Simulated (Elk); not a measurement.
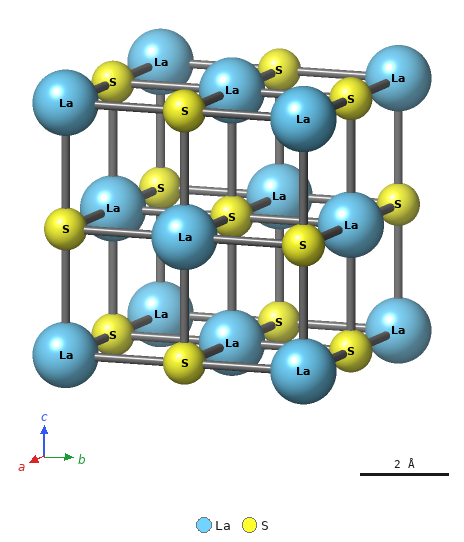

Fig. 1: The structure as given in the input (ball-and-stick view of the cell 4 times as large as that of the calculation, set on its symmetry axes, seen slightly off an axis). An atom can appear more than once, as a periodic image. Near neighbours in the periodic cell (some may lie outside the picture): La has 6 S at 2.93 Å; S has 6 La at 2.93 Å.

**LaS: single-point calculation**

- system: LaS (Fm-3m, 2 atoms in the cell)
- method: DFT, PBE, all-electron APW+lo, core hole, Dirac cores, scalar-relativistic bands, no spin polarisation (Elk 11.2.3 (patched build))

The structure derives from an entry of the Crystallography Open Database. It belongs to a series of runs on one base structure; here: hole of 1 electron in 2s of atom 2 (S).

## Standard output
```
┌─────────────────────────────────┐
│ Elk code version 11.2.3 started │
└─────────────────────────────────┘

Info(readinput): the functional depends on the density's gradient
 twice the muffin-tin radial points are taken where nrmtscf is not given

┌──────────────────┐
│ Current task : 0 │
└──────────────────┘

Warning(gndstate): core states of species 1 leak from the muffin-tin :   0.1080501547E-03

┌───────────────────┐
│ Current task : 10 │
└───────────────────┘

Info(writedos):
 Total density of states written to TDOS.OUT

 Partial density of states written to PDOS_Sss_Aaaaa.OUT
 for all species and atoms

 Spin-quantisation axis :    0.000000000       0.000000000       1.000000000

 Eigenvalues of a random matrix symmetrised with the site
 symmetries in the Yₗₘ basis written to ELMIREP.OUT for all
 species and atoms. Degenerate eigenvalues correspond to
 irreducible representations of each site symmetry group

 Interstitial density of states written to IDOS.OUT

 Fermi energy is at zero in plots

 DOS units are states/Hartree/unit cell

┌──────────────────┐
│ Elk code stopped │
└──────────────────┘
```

## INFO.OUT (set-up, first and last loops)
```
┌─────────────────────────┐
│ Elk code version 11.2.3 │
└─────────────────────────┘

All units are atomic (Hartree, Bohr, etc.)

┌─────────────────────────────────────────────────┐
│ Ground-state run starting from atomic densities │
└─────────────────────────────────────────────────┘

Lattice vectors :
   0.000000000       5.531228367       5.531228367
   5.531228367       0.000000000       5.531228367
   5.531228367       5.531228367       0.000000000

Reciprocal lattice vectors :
 -0.5679737746      0.5679737746      0.5679737746
  0.5679737746     -0.5679737746      0.5679737746
  0.5679737746      0.5679737746     -0.5679737746

Unit cell volume      :    338.4501914
Brillouin zone volume :   0.7329002013

Muffin-tin inner radius fraction :   0.1000000000E-01

Nuclei treated as point charges

Species : 1 (La)
 parameters loaded from : La.in
 name : lanthanum
 nuclear charge    :   -57.00000000
 electronic charge :    57.00000000
 atomic mass :    253209.2366
 muffin-tin radius :    2.940000000
 number of radial points in muffin-tin :   1049
 inner part over the whole radius :   0.9726248443E-02
 number on inner part of muffin-tin    :    757
 approximate nuclear radius :   0.9226798129E-04
 number of mesh points to nuclear radius :    395
 atomic positions (lattice), magnetic fields (Cartesian) :
  1 :   0.00000000  0.00000000  0.00000000    0.00000000  0.00000000  0.00000000

Species : 2 (S_h1)
 parameters loaded from : S_h1.in
 name : sulphur
 nuclear charge    :   -16.00000000
 electronic charge :    16.00000000
 atomic mass :    58450.91931
 muffin-tin radius :    2.310000000
 number of radial points in muffin-tin :    597
 inner part over the whole radius :   0.9548116350E-02
 number on inner part of muffin-tin    :    421
 approximate nuclear radius :   0.6195814986E-04
 number of mesh points to nuclear radius :    199
 atomic positions (lattice), magnetic fields (Cartesian) :
  1 :   0.50000000  0.50000000  0.50000000    0.00000000  0.00000000  0.00000000

Total number of atoms per unit cell :    2
Total muffin-tin volume :    158.0789733
 ratio of muffin-tin to unit cell volume :   0.4670671706

Spin treatment :
 spin-unpolarised

Number of Bravais lattice symmetries :   48
Number of crystal symmetries         :   48
Crystal has inversion symmetry
Real symmetric eigensolver will be used

k-point grid :      6     6     6
k-point offset :    0.000000000       0.000000000       0.000000000
k-point set is reduced with full crystal symmetry group
Total number of k-points :       16

Muffin-tin radius times maximum |G+k| :    7.000000000
 using average radius
Maximum |G+k| for APW functions       :    2.666666667
Maximum (1/2)|G+k|²                   :    3.555555556
Maximum |G| for potential and density :    12.00000000
Constant for pseudocharge density :    9
 order of it for each species :   16  16
 order of it for pair densities of each species (exact exchange by exxq0 0: 16) :   12   6
Radial integration step length :    4

G-vector grid sizes :     30    30    30
Number of G-vectors :     9841

Maximum angular momentum used for
 APW functions            :    8
 outer part of muffin-tin :    6
 inner part of muffin-tin :    3

Total nuclear charge    :   -73.00000000
Total core charge       :    55.00000000
Total valence charge    :    18.00000000
Total excess charge     :    0.000000000
Total electronic charge :    73.00000000

Effective Wigner radius, rₛ :    1.034414100

Number of empty states         :     20
Total number of valence states :     30
Total number of core states    :     56

Third-order local-orbitals added for an l without core states : T
Total number of local-orbitals :     42

Exchange-correlation functional :     20     0     0
 Perdew-Burke-Ernzerhof, Phys. Rev. Lett. 77, 3865 (1996)
 gradient requirement :    1
 generalised gradient approximation (GGA)

Smearing type :    3
 Fermi-Dirac
Smearing width :   0.1000000000E-02
Effective electronic temperature (K) :    315.7750248

Mixing type :    3
 Broyden mixing, J. Phys. A: Math. Gen. 17, L317 (1984)

Kohn-Sham potential initialised from atomic data

┌──────────────────────────────┐
│ Self-consistent loop started │
└──────────────────────────────┘

┌─────────────────┐
│ Loop number : 1 │
└─────────────────┘

Energies :
 Fermi                       :     0.18473567105101
 sum of occupied eigenvalues :     -5476.8933799092
 electron kinetic            :      9487.8601357214
 core electron kinetic       :      9414.9468030344
 Coulomb                     :     -18148.482046614
 Coulomb potential           :     -14651.319536956
 nuclear-nuclear             :     -816.16655303378
 electron-nuclear            :     -20029.216227079
 Hartree                     :      2696.9007334989
 Madelung                    :     -10822.822278136
 xc potential                :     -313.43397867414
 exchange                    :     -225.23603853874
 correlation                 :     -3.7682243554845
 electron entropic           :    -0.46113280369098E-03
 total energy                :     -8889.6266349198

Charges :
 core                        :    55.00000000
 valence                     :    18.00000000
 interstitial                :    3.088295441
 muffin-tins (core leakage)
  species : 1 (La)
   atom 1                    :    55.06513637     (  0.1047483464E-03)
  species : 2 (S_h1)
   atom 1                    :    14.84656819     (  0.1269046575E-04)
 total in muffin-tins        :    69.91170456
 total calculated charge     :    72.99976290
 total charge                :    73.00000000
 error                       :   0.2371036353E-03

┌─────────────────┐
│ Loop number : 2 │
└─────────────────┘

Energies :
 Fermi                       :     0.18614186301859
 sum of occupied eigenvalues :     -5476.7589073387
 electron kinetic            :      9487.2226321210
 core electron kinetic       :      9414.4601827806
 Coulomb                     :     -18148.431815564
 Coulomb potential           :     -14651.379264401
 nuclear-nuclear             :     -816.16655303378
 electron-nuclear            :     -20029.054917911
 Hartree                     :      2696.7896553805
 Madelung                    :     -10822.742183364
 xc potential                :     -312.60227505885
 exchange                    :     -225.23351819626
 correlation                 :     -3.7681715236088
 electron entropic           :    -0.46098442373196E-03
 total energy                :     -8890.2113341477

Charges :
 core                        :    55.00000000
 valence                     :    18.00000000
 interstitial                :    3.088471457
 muffin-tins (core leakage)
  species : 1 (La)
   atom 1                    :    55.06268912     (  0.1048488614E-03)
  species : 2 (S_h1)
   atom 1                    :    14.84883942     (  0.1268464080E-04)
 total in muffin-tins        :    69.91152854
 total calculated charge     :    72.99976148
 total charge                :    73.00000000
 error                       :   0.2385222077E-03

RMS change in Kohn-Sham potential (target) :   0.2939281139     (  0.1000000000E-05)
Absolute change in total energy (target)   :   0.5846992279     (  0.1000000000E-04)

[... loops left out ...]

┌──────────────────┐
│ Loop number : 16 │
└──────────────────┘

Energies :
 Fermi                       :     0.33597971200027
 sum of occupied eigenvalues :     -5464.5866295807
 electron kinetic            :      9486.6327104079
 core electron kinetic       :      9413.7988338330
 Coulomb                     :     -18146.726517890
 Coulomb potential           :     -14652.557213027
 nuclear-nuclear             :     -816.16655303378
 electron-nuclear            :     -20024.399142142
 Hartree                     :      2693.8391772865
 Madelung                    :     -10820.447911376
 xc potential                :     -298.66212696191
 exchange                    :     -225.17233983866
 correlation                 :     -3.7660092285588
 electron entropic           :    -0.45489249248044E-03
 total energy                :     -8889.0326114415

Charges :
 core                        :    55.00000000
 valence                     :    18.00000000
 interstitial                :    3.061339424
 muffin-tins (core leakage)
  species : 1 (La)
   atom 1                    :    55.01213125     (  0.1080501586E-03)
  species : 2 (S_h1)
   atom 1                    :    14.92652933     (  0.1251800681E-04)
 total in muffin-tins        :    69.93866058
 total calculated charge     :    72.99970242
 total charge                :    73.00000000
 error                       :   0.2975822081E-03

RMS change in Kohn-Sham potential (target) :   0.7102171246E-08 (  0.1000000000E-05)
Absolute change in total energy (target)   :   0.4911446013E-05 (  0.1000000000E-04)

Convergence targets achieved

┌──────────────────┐
│ Loop number : 17 │
└──────────────────┘

Energies :
 Fermi                       :     0.33597971144779
 sum of occupied eigenvalues :     -5464.5866295957
 electron kinetic            :      9486.6327103927
 core electron kinetic       :      9413.7988338453
 Coulomb                     :     -18146.726517826
 Coulomb potential           :     -14652.557212959
 nuclear-nuclear             :     -816.16655303378
 electron-nuclear            :     -20024.399142073
 Hartree                     :      2693.8391772813
 Madelung                    :     -10820.447911346
 xc potential                :     -298.66212702936
 exchange                    :     -225.17233984049
 correlation                 :     -3.7660092282581
 electron entropic           :    -0.45489250564112E-03
 total energy                :     -8889.0326113942

Charges :
 core                        :    55.00000000
 valence                     :    18.00000000
 interstitial                :    3.061339417
 muffin-tins (core leakage)
  species : 1 (La)
   atom 1                    :    55.01213125     (  0.1080501547E-03)
  species : 2 (S_h1)
   atom 1                    :    14.92652934     (  0.1251800705E-04)
 total in muffin-tins        :    69.93866058
 total calculated charge     :    72.99970242
 total charge                :    73.00000000
 error                       :   0.2975822266E-03

┌──────────────────────────────┐
│ Self-consistent loop stopped │
└──────────────────────────────┘

Warning : core states of species 1 leak from the muffin-tin :   0.1080501547E-03

Wrote STATE.OUT
```

## File LINENGY.OUT
```
Species : 1 (La), atom : 1
 APW functions :
  l = 0, energy derivative = 0 :   0.1500000000
  l = 1, energy derivative = 0 :   0.1500000000
  l = 2, energy derivative = 0 :   0.1500000000
  l = 3, energy derivative = 0 :   0.1500000000
  l = 4, energy derivative = 0 :   0.1500000000
  l = 5, energy derivative = 0 :   0.1500000000
  l = 6, energy derivative = 0 :   0.1500000000
  l = 7, energy derivative = 0 :   0.1500000000
  l = 8, energy derivative = 0 :   0.1500000000
 local-orbital functions :
  l.o. = 1, l = 0, energy derivative = 0 :   0.1500000000
  l.o. = 1, l = 0, energy derivative = 1 :   0.1500000000
  l.o. = 2, l = 1, energy derivative = 0 :   0.1500000000
  l.o. = 2, l = 1, energy derivative = 1 :   0.1500000000
  l.o. = 3, l = 2, energy derivative = 0 :   0.1500000000
  l.o. = 3, l = 2, energy derivative = 1 :   0.1500000000
  l.o. = 4, l = 0, energy derivative = 0 :   0.1500000000
  l.o. = 4, l = 0, energy derivative = 0 :  -0.8807673808
  l.o. = 5, l = 1, energy derivative = 0 :   0.1500000000
  l.o. = 5, l = 1, energy derivative = 0 :  -0.2633540186
  l.o. = 6, l = 3, energy derivative = 0 :   0.5000000000
  l.o. = 6, l = 3, energy derivative = 1 :   0.5000000000
  l.o. = 7, l = 3, energy derivative = 0 :   0.5000000000
  l.o. = 7, l = 3, energy derivative = 1 :   0.5000000000
  l.o. = 7, l = 3, energy derivative = 2 :   0.5000000000

Species : 2 (S_h1), atom : 1
 APW functions :
  l = 0, energy derivative = 0 :   0.1500000000
  l = 1, energy derivative = 0 :   0.1500000000
  l = 2, energy derivative = 0 :   0.1500000000
  l = 3, energy derivative = 0 :   0.1500000000
  l = 4, energy derivative = 0 :   0.1500000000
  l = 5, energy derivative = 0 :   0.1500000000
  l = 6, energy derivative = 0 :   0.1500000000
  l = 7, energy derivative = 0 :   0.1500000000
  l = 8, energy derivative = 0 :   0.1500000000
 local-orbital functions :
  l.o. = 1, l = 0, energy derivative = 0 :   0.1500000000
  l.o. = 1, l = 0, energy derivative = 1 :   0.1500000000
  l.o. = 2, l = 1, energy derivative = 0 :   0.1500000000
  l.o. = 2, l = 1, energy derivative = 1 :   0.1500000000
  l.o. = 3, l = 0, energy derivative = 0 :   0.1500000000
  l.o. = 3, l = 0, energy derivative = 0 :  -0.2063238385
  l.o. = 4, l = 2, energy derivative = 0 :   0.3000000000
  l.o. = 4, l = 2, energy derivative = 1 :   0.3000000000
  l.o. = 5, l = 2, energy derivative = 0 :   0.3000000000
  l.o. = 5, l = 2, energy derivative = 1 :   0.3000000000
  l.o. = 5, l = 2, energy derivative = 2 :   0.3000000000
```

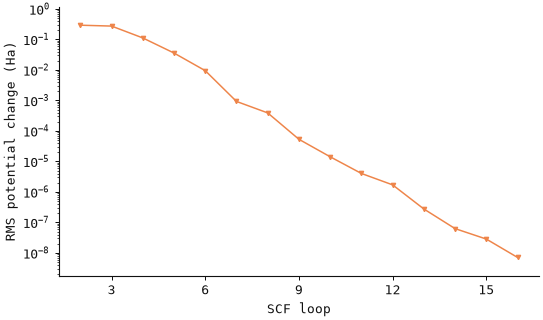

Fig. 2: Convergence of the self-consistent field: RMS potential change against the SCF loop. The residual falls at every step.

The run was set up as follows.

## Input (elk.in)
```
tasks
  0
  10

xctype
  20

rgkmax
  7.0

gmaxvr
  12.0

lmaxapw
  8

lmaxo
  6

lmaxi
  3

nrmtscf
  1.5

nempty
  10

epspot
  1e-06

epsengy
  1e-05

maxscl
  120

lradstp
  4

swidth
  0.001

sppath
  './'

avec
  0.00000000000 5.53122836678 5.53122836678
  5.53122836678 0.00000000000 5.53122836678
  5.53122836678 5.53122836678 0.00000000000

atoms
  2
  'La.in'
  1
  0.000000000000 0.000000000000 0.000000000000   0.000 0.000 0.000
  'S_h1.in'
  1
  0.500000000000 0.500000000000 0.500000000000   0.000 0.000 0.000

ngridk
  6 6 6

wplot
  150 100 1
  -0.45 0.75
```

Launch command:
```bash
OMP_NUM_THREADS=1 elk
```

## Results in brief

- outcome: converged
- space group (tolerance 0.01 Å): Fm-3m (225)
- total energy: −8889.032611 hartree
- Fermi energy: 0.335980 hartree
- hardware: 1 thread of Arm Neoverse V1, 24 GiB of memory available, shared host
- wall time: 10 s
- peak memory: 0.05 GiB

The program warns: core states of species 1 leak from the muffin-tin.
